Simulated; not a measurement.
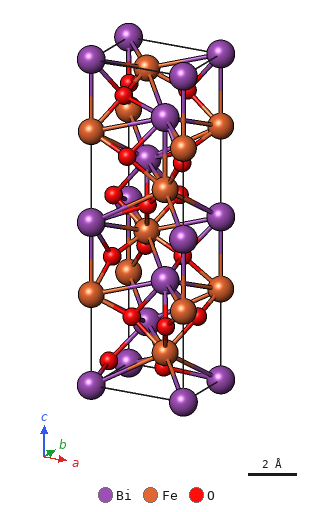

Starting structure of crystalline FeBiO$_{3}$ (set up in R3c). The picture is a ball-and-stick view of the conventional cell (3 times the calculation's cell), seen slightly off an axis. Lengths and directions refer to the drawn axes.

The run lets cell and atoms move.

All numbers below come from an electronic-structure code, Kohn-Sham DFT of a periodic cell, PBE, built-in PAW.

Input file:
```yaml
crystal:
  lattice:
    - [2.7938, 1.6130011821, 4.6223333333]
    - [-2.7938, 1.6130011821, 4.6223333333]
    - [0.0, -3.2260023641, 4.6223333333]
  atoms:
    - { symbol: Bi, position: [0.5, 0.5, 0.5] }
    - { symbol: Bi, position: [0.0, 0.0, 0.0] }
    - { symbol: Fe, position: [0.2788, 0.2788, 0.2788], spin: 3.0 }
    - { symbol: Fe, position: [0.7788, 0.7788, 0.7788], spin: 3.0 }
    - { symbol: O, position: [0.5577, 0.1027, 0.9767] }
    - { symbol: O, position: [0.1027, 0.9767, 0.5577] }
    - { symbol: O, position: [0.9767, 0.5577, 0.1027] }
    - { symbol: O, position: [0.0577, 0.4767, 0.6027] }
    - { symbol: O, position: [0.6027, 0.0577, 0.4767] }
    - { symbol: O, position: [0.4767, 0.6027, 0.0577] }
hamiltonian:
  xc: pbe
  pseudopotentials: { kind: paw }
magnetization:
  spin_polarized: true
kpoints:
  mp_grid: { grid: [5, 5, 5] }
scf:
  occupations: { method: fermi_dirac, width: 0.05 }
output:
  forces: true
  stress: true
  eigenvalues: true
relax:
  f_tol: 0.01
  max_steps: 40
  cell: { stress_tol: 0.05 }
```

Launched with:
```bash
dft run input.yaml --threads 4 --pin off --max-ram 11264MiB --backend cpu --events-out ev --progress --plain --runs-dir out
```

> What does the optimiser find from here?

The largest moves relative to the cell, 0.041 Å, are those of Fe atoms. By element the largest moves are Fe 0.041 Å, O 0.040 Å, Bi 0.017 Å. The volume changes by +0.4 %, with a = b 5.588 → 5.583 Å (−0.1 %), c 13.867 → 13.948 Å (+0.6 %). Some distances before and after: Fe–O 1.940 → 1.984 Å, Bi–O 2.523 → 2.480 Å, Fe–O 2.115 → 2.081 Å, Bi–O 2.314 → 2.348 Å. Among the angles between lasting bonds that change: Bi–O–Fe 101.9° → 99.2°. The space group stays R3c (No. 161). Over 7 accepted moves (9 points after the start) the energy falls by 4.7 meV per atom. Largest force component: 0.45 eV/Å at the start, 0.0019 eV/Å at the end. Pressure: 1.72 GPa at the start and 0.00 GPa at the end. The SCF was repeated twice at an unchanged geometry on a basis and grid sized afresh for the cell, which shifted the energy by 0.2 meV per atom at most. The run may lie on a higher electronic state than the lowest, so the end point isn't shown to be the ground-state structure.

The PBE cell relaxation behind this (10 atoms in its input) needed 2.1 min of wall time on 4 threads of Arm Neoverse V1, with a peak memory of 0.66 GiB. The host was shared with other jobs. The program was a development build.
